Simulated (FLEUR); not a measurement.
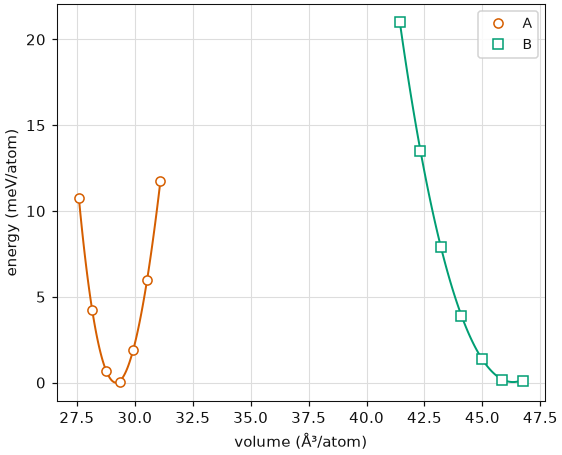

The figure compares two calculations of the energy against volume, each curve from its own zero. The first is for AgI, space group Fm-3m (No. 225).

The cell holds 2 atoms.

Method: all-electron LAPW DFT, no spin polarisation; energies at scaled volumes of the given cell, shape and fractions fixed, counted from the fit's minimum, third-order Birch-Murnaghan fit (FLEUR MaX-R8.1 (later development tree)). Level: PBE.

- k mesh: 8×8×8
- occupations: Fermi–Dirac
- smearing width: 0.05 eV
- potentials: all electron
- program settings: basis FLAPW, kmax 3.8 1/bohr

In the second, Ag is replaced by K on all its sites, which gives KI in the same structure. The second calculation uses k mesh 7×7×7.

Question: Which of A and B is the second calculation, and what did the change do?

Answer: B. The equilibrium volume rises from 29.19 to 46.32 Å³/atom (+59 %) and the bulk modulus falls from 34.5 to 10.6 GPa (−69 %).

V0 and the bulk modulus come from third-order Birch–Murnaghan fits.
